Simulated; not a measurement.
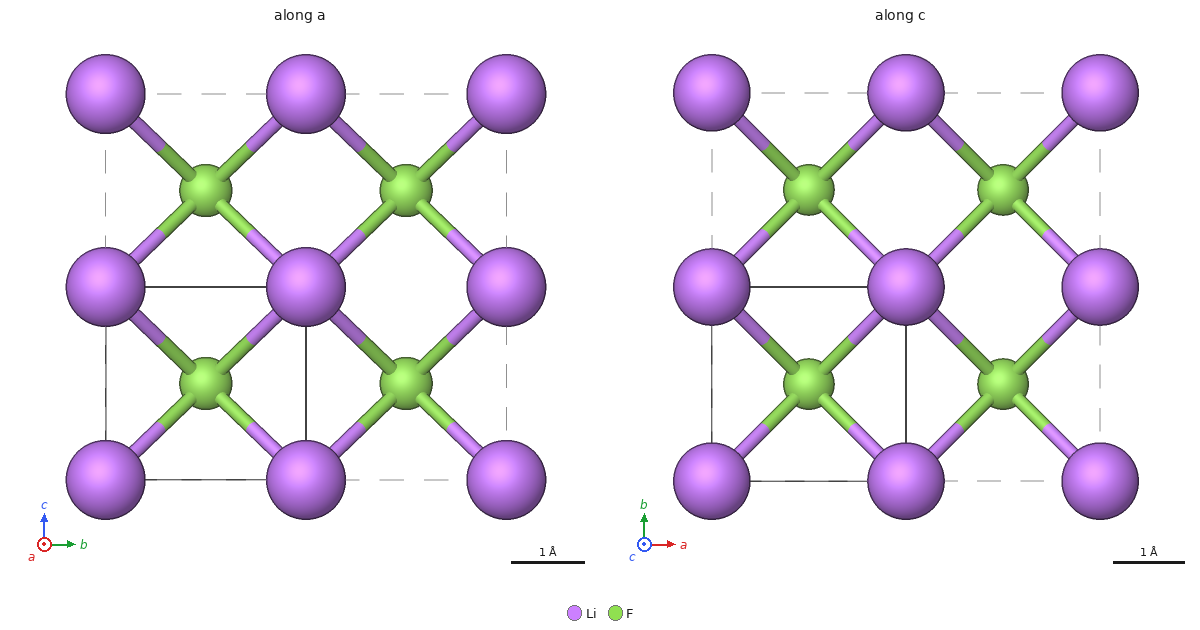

A ball-and-stick rendering, viewed along the a axis and along the c axis. The drawing covers 2×2×2 cells, and the solid lines enclose one simulation cell.

Input for the calculation:
```yaml
crystal:
  lattice:
    - [2.76429564, 0.0, 0.0]
    - [0.0, 2.76429564, 0.0]
    - [0.0, 0.0, 2.66191432]
  atoms:
    - { symbol: Li, position: [0.0, 0.0, 0.0] }
    - { symbol: F, position: [0.5, 0.5, 0.5] }
basis:
  ecutwfc: 500
kpoints:
  mp_grid: { grid: [10, 10, 10] }
hamiltonian:
  xc: r2scan
scf:
  occupations: { method: gaussian, width: 0.05 }
output:
  forces: true
  stress: true
  eigenvalues: true
```
Run as:
```sh
dft run input.yaml --threads 1 --pin off --max-ram 1228MiB --backend cpu --events-out ev --progress --plain --runs-dir out
```

All computed values are from DFT r2SCAN, scalar-relativistic, plane waves, PAW. Settings: a 500 eV plane-wave basis, the zone sampled with 10×10×10 points, Gaussian smearing of 0.05 eV, no spin polarisation.

Q: What is the band gap, if any?

A: An insulator at this level, with a gap of 6.87 eV on the k-mesh (the true edges may lie between mesh points, so the gap can be somewhat smaller).

Q: Which way would the volume go on relaxing?

A: The computed pressure is -11.1 GPa (stretched: it would shrink). The stress isn't hydrostatic: its largest component is 13.7 GPa in size.

The starting point was a structure listed in the Materials Project. The cell was then strained or its atoms displaced on purpose. A calculation with the program used it as input.

At this level of theory the cell isn't at rest (stretched, at -11 GPa), so its distances can differ from those at equilibrium, the more so the softer the solid.

Time and hardware: the r2SCAN single point behind this (2 atoms in its input) took 1.8 s of wall time on one thread (processor not recorded). The program was a development build.
